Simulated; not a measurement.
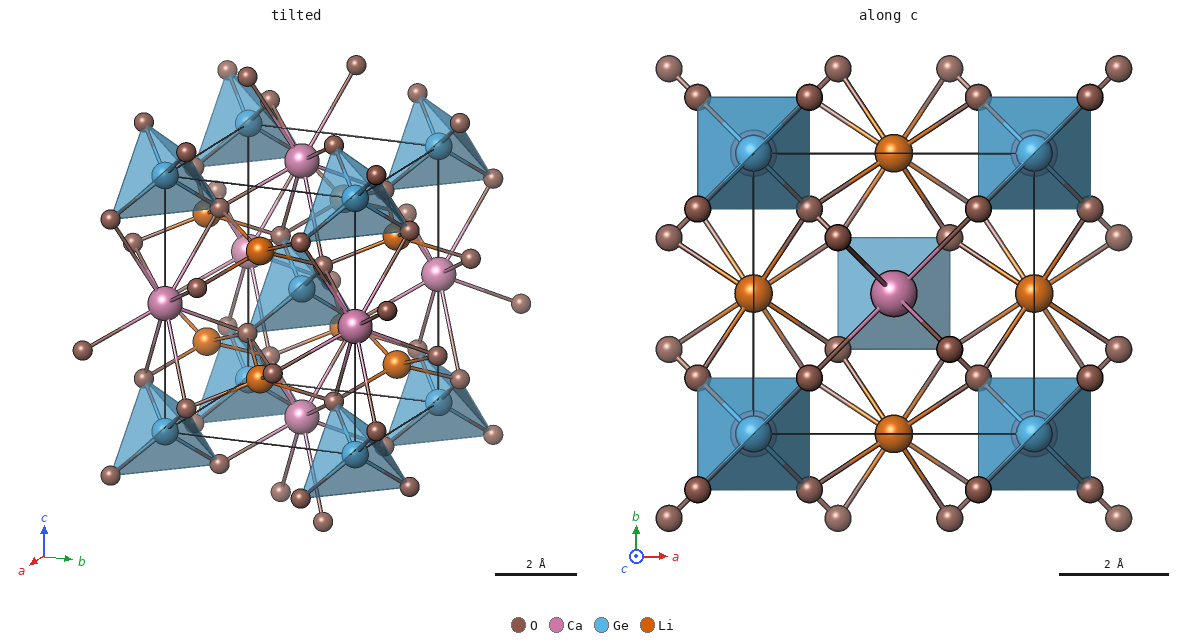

The figure gives a polyhedral picture of the atoms, viewed slightly off an axis and along the c axis. The edges of the conventional unit cell are marked. Some atoms of the next cells are drawn as well. Cell: a = 5.19 Å, b = 5.19 Å, c = 6.66 Å, α = 90.00°, β = 90.00°, γ = 90.00°.

Where the cell comes from: a structure as deposited in the Crystallography Open Database, scaled to 102.8 % of the listed volume. No relaxation was applied. A calculation with the program used it as input.

What structure is drawn here?

Answer. The material is Li2CaGeO4. The atoms follow space group I-42m (No. 121); the Bravais lattice is body-centred tetragonal. Content of the cell: 4 Li, 2 Ca, 2 Ge, 8 O (Z = 2). The polyhedra are GeO4 tetrahedra; they share no atoms with one another. The coordination shell of O holds two Ca, two Li and one Ge (about 2.4 to 2.8 Å to Ca, 2.0 Å to Li, 1.8 Å to Ge). Ca bonds to eight O at about 2.4 to 2.8 Å. The neighbours of Ge are four O in a tetrahedral arrangement at about 1.8 Å. The neighbours of Li are four O at about 2.0 Å. With all bonds counted the structure is a three-dimensional framework. Leaving out the bonds to Ca and Li, what remains is separate GeO4 groups.

Theory: DFT, PAW plane waves, PBE. Numerical settings: plane-wave cutoff 420 eV, k-points about 0.24 Å⁻¹ apart, Fermi-Dirac smearing of 0.1 eV, no spin polarisation.

Is it conducting or gapped at this level?

Answer. An insulator at this level, with a gap of 4.28 eV on the k-mesh.

What charge does Bader's analysis assign to each element?

Answer. Li +0.88 e; Ca +1.57 e; Ge +2.30 e; O -1.41 e.

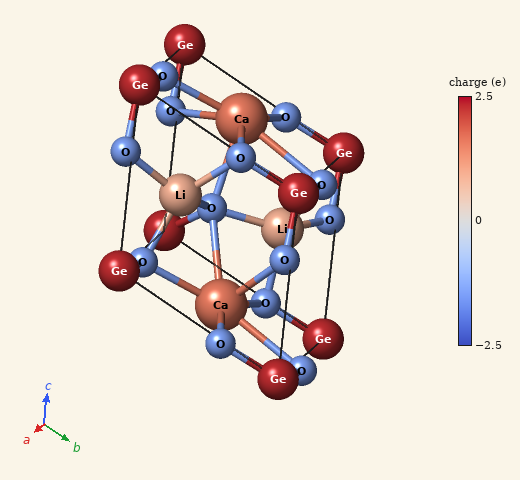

The atoms coloured by those charges. The run's cell of 8 atoms is drawn, so axes and origin can differ from the first picture.

Is this an equilibrium geometry for the method given?

Answer. No. The largest force is 0.63 eV/Å, on O. The pressure is 1.6 GPa, so the cell would expand.

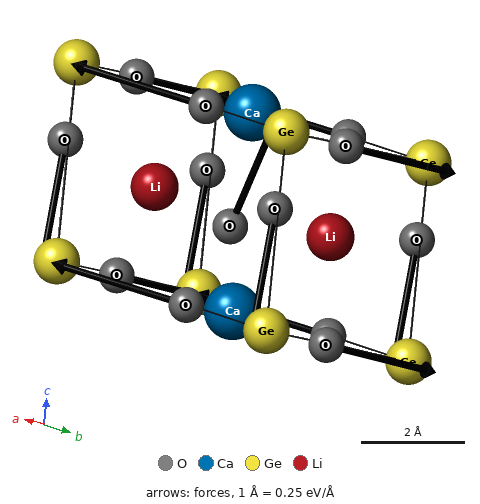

The forces as arrows. The run's cell of 8 atoms is drawn, so axes and origin can differ from the first picture.

Run time: the run behind this (8 atoms in its input) took 57 s of wall time on one thread (processor not recorded). The program was a development build.
